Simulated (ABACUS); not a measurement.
**Geometry relaxation, with input and output: Hf (part 2 of 2)**

The same run, continued: Hf (Im-3m, 1 atom in the cell); Kohn-Sham DFT of a periodic cell, LDA, GBRV ultrasoft 1.5 LDA, no spin polarisation (ABACUS 3.10.1); cutoff 544.23 eV, 8×8×8 k-mesh, fermi-dirac of 0.05 eV. The structure derives from an entry of the Crystallography Open Database.

Geometry of the input (Å; fractional positions):
```
-1.8050  1.8050  1.8050
1.8050  -1.8050  1.8050
1.8050  1.8050  -1.8050
Hf 0.0000  0.0000  0.0000
```

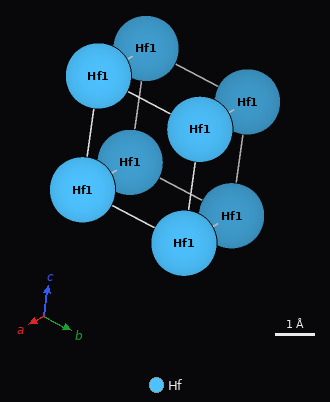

*The geometry at step 3 of the log (spheres-only view of the cell of the calculation, seen slightly off an axis; atoms are numbered from 1 in the order of the input).*

### What the program printed, continued
```
      26  0.50000000  0.37500000  0.37500000  0.0469     165
      27 -0.37500000  0.37500000  0.37500000  0.0117     221
      28  0.50000000  0.50000000  0.37500000  0.0234     228
      29  0.50000000  0.50000000  0.50000000  0.0020     292

                               nkstot now = 29
[... K-POINTS DIRECT COORDINATES: 29 rows ...]

           k-point number in this process = 8
       minimum distributed K point number = 7
[... stars of the k points ...]

[... K-POINTS CARTESIAN COORDINATES: 8 rows ...]

[... K-POINTS DIRECT COORDINATES: 8 rows ...]

 SETUP PLANE WAVES FOR WAVE FUNCTIONS
     energy cutoff for wavefunc (unit:Ry) = 40
              fft grid for wave functions = [ 24, 24, 24 ]
                    number of plane waves = 959
                         number of sticks = 129

 PARALLEL PW FOR WAVE FUNCTIONS
     PROC   COLUMNS(POT)             PW
        1            129            959
 --------------- sum -------------------
        1            129            959

 SETUP NONLOCAL PSEUDOPOTENTIALS IN PLANE WAVE BASIS
 Hf non-local projectors:
 projector 1 L=0
 projector 2 L=0
 projector 3 L=0
 projector 4 L=1
 projector 5 L=1
 projector 6 L=2
 projector 7 L=2
 projector 8 L=3
      TOTAL NUMBER OF NONLOCAL PROJECTORS = 26

 Init Non-Local PseudoPotential table :
 Init Non-Local-Pseudopotential done.

                                     npwx = 603

 Make real space PAO into reciprocal space.
       max mesh points in Pseudopotential = 743
     dq(describe PAO in reciprocal space) = 0.01
                                    max q = 763

 number of pseudo atomic orbitals for Hf is 5
WARNING: norm of atomic wavefunction # 3 of atomic type Hf is 0.999998, renormalized
WARNING: norm of atomic wavefunction # 4 of atomic type Hf is 0.999899, renormalized

 -------------------------------------------
 SELF-CONSISTENT
 -------------------------------------------
                                 init_chg = atomic

 PW ALGORITHM --------------- ION=   1  ELEC=   1--------------------------------

 Density error is 2.24400303437
                          Error Threshold = 0.01
----------------------------------------------------------
     Energy           Rydberg                 eV
----------------------------------------------------------
 E_KohnSham     -158.2063336835      -2152.5075977847
 E_Harris       -168.0982507478      -2287.0940340027
 E_Fermi        1.3081586372         17.7984113536
----------------------------------------------------------

 PW ALGORITHM --------------- ION=   1  ELEC=   2--------------------------------

 Density error is 0.0194986706462
                          Error Threshold = 0.01
----------------------------------------------------------
     Energy           Rydberg                 eV
----------------------------------------------------------
 E_KohnSham     -158.5641656391      -2157.3761513072
 E_Harris       -159.1428853345      -2165.2500367102
 E_Fermi        1.1596553866         15.7779209738
----------------------------------------------------------

 PW ALGORITHM --------------- ION=   1  ELEC=   3--------------------------------

 Density error is 0.000655119667396
                          Error Threshold = 0.000162488922052
----------------------------------------------------------
     Energy           Rydberg                 eV
----------------------------------------------------------
 E_KohnSham     -158.5663174959      -2157.4054288216
 E_Harris       -158.5986072930      -2157.8447540490
 E_Fermi        1.1466857042         15.6014593927
----------------------------------------------------------

 PW ALGORITHM --------------- ION=   1  ELEC=   4--------------------------------

 Density error is 7.34132692012e-06
                          Error Threshold = 5.45933056163e-06
----------------------------------------------------------
     Energy           Rydberg                 eV
----------------------------------------------------------
 E_KohnSham     -158.5663583112      -2157.4059841417
 E_Harris       -158.5725983412      -2157.4908841062
 E_Fermi        1.1456386018         15.5872128328
----------------------------------------------------------

 PW ALGORITHM --------------- ION=   1  ELEC=   5--------------------------------

 Density error is 4.04493780003e-06
                          Error Threshold = 6.11777243343e-08
----------------------------------------------------------
     Energy           Rydberg                 eV
----------------------------------------------------------
 E_KohnSham     -158.5668131140      -2157.4121720518
 E_Harris       -158.5650765337      -2157.3885446642
 E_Fermi        1.1446181160         15.5733284118
----------------------------------------------------------

 PW ALGORITHM --------------- ION=   1  ELEC=   6--------------------------------

 Density error is 2.62092182422e-06
                          Error Threshold = 3.37078150002e-08
----------------------------------------------------------
     Energy           Rydberg                 eV
----------------------------------------------------------
 E_KohnSham     -158.5668126588      -2157.4121658586
 E_Harris       -158.5656863450      -2157.3968415723
 E_Fermi        1.1446352406         15.5735614036
----------------------------------------------------------

 PW ALGORITHM --------------- ION=   1  ELEC=   7--------------------------------

 Density error is 9.36540696927e-08
                          Error Threshold = 2.18410152018e-08
----------------------------------------------------------
     Energy           Rydberg                 eV
----------------------------------------------------------
 E_KohnSham     -158.5668126775      -2157.4121661124
 E_Harris       -158.5667376739      -2157.4111456368
 E_Fermi        1.1446711673         15.5740502121
----------------------------------------------------------

 PW ALGORITHM --------------- ION=   1  ELEC=   8--------------------------------

 Density error is 5.46390305564e-09
                          Error Threshold = 7.80450580772e-10
----------------------------------------------------------
     Energy           Rydberg                 eV
----------------------------------------------------------
 E_KohnSham     -158.5668126790      -2157.4121661331
 E_KS(sigma->0) -158.5662312308      -2157.4042551249
 E_Harris       -158.5668161947      -2157.4122139660
 E_band         -8.9878760692        -122.2863274588
 E_one_elec     -15.6858089542       -213.4163795165
 E_Hartree      12.9143342811        175.7085320995
 E_xc           -75.3601721936       -1025.3277440935
 E_Ewald        -80.4340029160       -1094.3607526062
 E_entropy(-TS) -0.0011628963        -0.0158220164
 E_descf        0.0000000000         0.0000000000
 E_exx          0.0000000000         0.0000000000
 E_Fermi        1.1446725830         15.5740694737
----------------------------------------------------------

 charge density convergence is achieved
 final etot is -2157.4121661 eV
 EFERMI = 15.574069474 eV

 STATE ENERGY(eV) AND OCCUPATIONS    NSPIN == 1
 1/8 kpoint (Cartesian) = 0.0000 0.0000 0.0000 (603 pws)
       1       -45.6505     0.00390625
       2       -13.8303     0.00390625
       3       -13.8303     0.00390625
       4       -13.8303     0.00390625
       5        8.30043     0.00390625
       6        17.1085    1.83739e-16
       7        17.1085    1.83739e-16
       8        17.1085    1.83739e-16
       9        20.1691    4.78272e-43
      10        20.1691    4.78272e-43

 2/8 kpoint (Cartesian) = 0.036256 -0.036256 0.0000 (591 pws)
       1       -45.6357      0.0468750
       2       -14.0047      0.0468750
       3       -13.8834      0.0468750
       4       -13.8312      0.0468750
       5        8.92708      0.0468750
       6        16.6878    9.94345e-12
       7        16.8906    1.72228e-13
       8        17.7426    6.84770e-21
       9        19.6279    2.88216e-37
      10        20.1703    5.60994e-42

 3/8 kpoint (Cartesian) = 0.072511 -0.072511 0.0000 (595 pws)
       1       -45.5998      0.0468750
       2       -14.4074      0.0468750
       3       -14.0102      0.0468750
       4       -13.8341      0.0468750
       5        10.4619      0.0468750
       6        15.8383    0.000236317
       7        16.1117    1.00354e-06
       8        19.5500    1.36875e-36
       9        19.6203    3.35681e-37
      10        20.3321    2.20438e-43

 4/8 kpoint (Cartesian) = 0.10877 -0.10877 0.0000 (584 pws)
       1       -45.5636      0.0468750
       2       -14.7851      0.0468750
       3       -14.1338      0.0468750
       4       -13.8365      0.0468750
       5        11.7046      0.0468750
       6        15.1417      0.0468668
       7        16.2293    9.54684e-08
       8        20.0828    3.22792e-41
       9        20.7884    2.39607e-47
      10        22.1620    2.81250e-59

 5/8 kpoint (Cartesian) = 0.14502 0.14502 0.29005 (590 pws)
       1       -45.5486      0.0234375
       2       -14.9359      0.0234375
       3       -14.1842      0.0234375
       4       -13.8377      0.0234375
       5        11.9249      0.0234375
       6        14.8842      0.0234375
       7        17.1250    7.92306e-16
       8        20.0329    4.37103e-41
       9        23.9649    3.07856e-75
      10        26.5050        0.00000

 6/8 kpoint (Cartesian) = 0.072511 -0.036256 -0.036256 (597 pws)
       1       -45.6103      0.0937500
       2       -14.2811      0.0937500
       3       -13.9475      0.0937500
       4       -13.8716      0.0937500
       5        10.0412      0.0937500
       6        16.1710    6.12760e-07
       7        16.1799    5.12626e-07
       8        19.0598    4.95956e-32
       9        19.1746    4.98614e-33
      10        20.5302    8.38423e-45

[... levels at 2 further k points ...]

------------------------------------------------------------------------------------------
 TOTAL-FORCE (eV/Angstrom)
------------------------------------------------------------------------------------------
                       Hf1         0.0000000000         0.0000000000         0.0000000000
------------------------------------------------------------------------------------------

----------------------------------------------------------------
 TOTAL-STRESS (KBAR)
----------------------------------------------------------------
        -0.6474151595         0.0000000011         0.0000000011
         0.0000000011        -0.6474151595         0.0000000000
         0.0000000011         0.0000000000        -0.6474151595
----------------------------------------------------------------
 TOTAL-PRESSURE: -0.647415 KBAR

 --------------------------------------------
 !FINAL_ETOT_IS -2157.4121661331409996 eV
 --------------------------------------------
```

### Standard output
```
ABACUS v3.10.1

               Atomic-orbital Based Ab-initio Computation at UStc

%%%%%%%%%%%%%%%%%%%%%%%%%%%%%%%%%%%%%%%%%%%%%%%%%%%%%%%%%%%%%%%%%%%%%%%%%%%%%%%%%%%%%%%%%%%%%%%%%%%%%%%%%
 Warning: the number of valence electrons in pseudopotential > 4 for Hf: [Xe] 4f14 5d2 6s2
 Pseudopotentials with additional electrons can yield (more) accurate outcomes, but may be less efficient.
 If you're confident that your chosen pseudopotential is appropriate, you can safely ignore this warning.
%%%%%%%%%%%%%%%%%%%%%%%%%%%%%%%%%%%%%%%%%%%%%%%%%%%%%%%%%%%%%%%%%%%%%%%%%%%%%%%%%%%%%%%%%%%%%%%%%%%%%%%%%

 UNIFORM GRID DIM        : 24 * 24 * 24
 UNIFORM GRID DIM(BIG)   : 36 * 36 * 36
 UNIFORM GRID DIM(DENSE) : 36 * 36 * 36
 ---------------------------------------------------------
 Self-consistent calculations for electrons
 ---------------------------------------------------------
 SPIN    KPOINTS         PROCESSORS  THREADS
 1       29              4           4
 ---------------------------------------------------------
 Use plane wave basis
 ---------------------------------------------------------
 ELEMENT NATOM       XC
 Hf      1
 ---------------------------------------------------------
 Initial plane wave basis and FFT box
 ---------------------------------------------------------
 -------------------------------------------
 SELF-CONSISTENT :
 -------------------------------------------
 START CHARGE      : atomic
 ITER       ETOT/eV          EDIFF/eV         DRHO
 DA1     -2.15250760e+03   0.00000000e+00   2.2440e+00
 DA2     -2.15737615e+03  -4.86855352e+00   1.9499e-02
 DA3     -2.15740543e+03  -2.92775145e-02   6.5512e-04
 DA4     -2.15740598e+03  -5.55320096e-04   7.3413e-06
 DA5     -2.15741217e+03  -6.18791006e-03   4.0449e-06
 DA6     -2.15741217e+03   6.19315357e-06   2.6209e-06
 DA7     -2.15741217e+03  -2.53794396e-07   9.3654e-08
 DA8     -2.15741217e+03  -2.07289031e-08   5.4639e-09
----------------------------------------------------------------
 TOTAL-STRESS (KBAR)
----------------------------------------------------------------
        -0.6474151595         0.0000000011         0.0000000011
         0.0000000011        -0.6474151595         0.0000000000
         0.0000000011         0.0000000000        -0.6474151595
----------------------------------------------------------------
 TOTAL-PRESSURE: -0.647415 KBAR
```

### Trajectory as extended XYZ (Å, eV, eV/Å), 7 frames, from step=0 to step=6
```
1
Lattice="-1.8050 1.8050 1.8050 1.8050 -1.8050 1.8050 1.8050 1.8050 -1.8050" Properties=species:S:1:pos:R:3:forces:R:3 step=0 energy=-2157.28958 pressure_GPa=-13.03
Hf    0.0000    0.0000    0.0000    0.0000   0.0000   0.0000
1
Lattice="-1.7338 1.7338 1.7338 1.7338 -1.7338 1.7338 1.7338 1.7338 -1.7338" Properties=species:S:1:pos:R:3:forces:R:3 step=1 energy=-2157.40661 pressure_GPa=-1.63
Hf    0.0000    0.0000    0.0000    0.0000   0.0000   0.0000
1
Lattice="-1.7306 1.7306 1.7306 1.7306 -1.7306 1.7306 1.7306 1.7306 -1.7306" Properties=species:S:1:pos:R:3:forces:R:3 step=2 energy=-2157.40719 pressure_GPa=-0.97
Hf    0.0000    0.0000    0.0000    0.0000   0.0000   0.0000
1
Lattice="-1.7306 1.7306 1.7306 1.7306 -1.7306 1.7306 1.7306 1.7306 -1.7306" Properties=species:S:1:pos:R:3:forces:R:3 step=3 energy=-2157.40719 pressure_GPa=-0.97
Hf    0.0000    0.0000    0.0000    0.0000   0.0000   0.0000
1
Lattice="-1.7306 1.7306 1.7306 1.7306 -1.7306 1.7306 1.7306 1.7306 -1.7306" Properties=species:S:1:pos:R:3:forces:R:3 step=4 energy=-2157.40719 pressure_GPa=-0.97
Hf    0.0000    0.0000    0.0000    0.0000   0.0000   0.0000
1
Lattice="-1.7306 1.7306 1.7306 1.7306 -1.7306 1.7306 1.7306 1.7306 -1.7306" Properties=species:S:1:pos:R:3:forces:R:3 step=5 energy=-2157.40719 pressure_GPa=-0.97
Hf    0.0000    0.0000    0.0000    0.0000   0.0000   0.0000
1
Lattice="-1.7239 1.7239 1.7239 1.7239 -1.7239 1.7239 1.7239 1.7239 -1.7239" Properties=species:S:1:pos:R:3:forces:R:3 step=6 energy=-2157.41217 pressure_GPa=-0.06
Hf    0.0000    0.0000    0.0000    0.0000   0.0000   0.0000
```

### Results in brief

| quantity | value |
| --- | --- |
| outcome | converged |
| space group (tolerance 0.01 Å) | Im-3m (229) |
| electrons treated | 12 |
| free energy | −2157.4122 eV |
| Fermi energy | 15.574 eV |
| gap on the k-point mesh | none (metallic) |
| pressure | −0.06 GPa |
| final volume | 20.49 Å³ |
| largest force (length of the vector) at the end | under 0.001 eV/Å |
| final cell | a = 2.986 Å, b = 2.986 Å, c = 2.986 Å, α = 109.47°, β = 109.47°, γ = 109.47° |

### Remarks

Spin–orbit coupling is left out, which matters for Hf.

Hardware used: 4 MPI ranks of AMD EPYC 9R45 (Zen 5). The host was shared with other jobs.
